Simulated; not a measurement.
The calculation's input:

```
crystal:
  lattice:
    - [4.1159824982, 0.0, 0.0]
    - [0.0, 2.9304712403, 2.9974380179]
    - [0.0, -2.9304712403, 2.9974380179]
  atoms:
    - { symbol: Zr, position: [0.5, 0.4839235729, 0.4839235729] }
    - { symbol: Pb, position: [0.0, 0.0497833005, 0.0497833005] }
    - { symbol: O, position: [0.5, 0.4381660504, 0.9706773141] }
    - { symbol: O, position: [0.5, 0.9706773141, 0.4381660504] }
    - { symbol: O, position: [0.0, 0.442109306, 0.442109306] }
basis:
  ecutwfc: 420
kpoints:
  mp_grid: { grid: [6, 6, 6] }
hamiltonian:
  xc: pbesol
scf:
  occupations: { method: gaussian, width: 0.05 }
output:
  forces: true
  stress: true
  eigenvalues: true
  write_density: true
  write_potential: true
  elf: true
  volumetric_format: npy
```

Run with:

```sh
dft run input.yaml --threads 1 --pin off --max-ram 2560MiB --backend cpu --events-out ev --progress --plain --runs-dir out
```

Below, planes, directions and counts refer to the conventional cell (a = 4.12 Å, b = 5.86 Å, c = 5.99 Å, α = 90.00°, β = 90.00°, γ = 90.00°).

Space group Amm2; changed on purpose from its base cell (all Zr atoms moved -0.050 Å, as atom 1 along Cartesian [0 0 1]); not relaxed (largest force 0.5 eV/Å).

These are results of DFT PBEsol, scalar-relativistic, plane waves, PAW, not measurements.

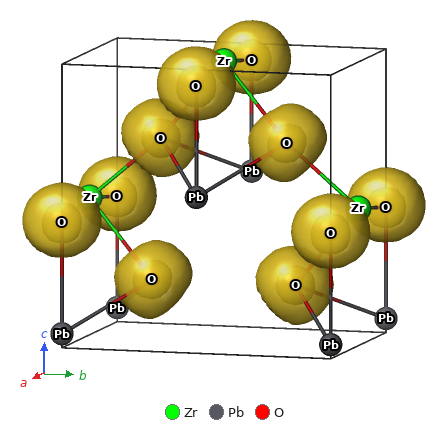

ZrPbO$_{3}$. Isosurface of the electron localisation function at 0.75 (yellow), seen slightly off an axis. Only the valence region is drawn (cores and ρ < 0.01 e/Å³ removed). Sticks mark near contacts.

Core electrons are frozen (PAW), and the valence fields are smoothed inside the atomic spheres.

Question: Identify the bonds, lone pairs and shells in this picture.

Answer: At this value the surface marks out six regions wrapped around O (the valence shell of each), counted in one cell of 10 atoms. Any copies at cell faces, edges or corners count once. Profiles from the grid: Zr–O (2.05 Å): the ELF peaks at about 0.85 in the valence shell of O, 0.6 Å from its nucleus, and drops to about 0.20 between the two atoms; no shared electron pair shows on this line. Pb–O (2.35 Å): the ELF peaks at about 0.80 in the valence shell of O, 0.6 Å from its nucleus, and drops to about 0.20 between the two atoms.

The PBEsol single point behind this (5 atoms in its input) took 11 s on one thread of Arm Neoverse V2, with a peak memory of 0.37 GiB. The host was shared, and the program was a development build.
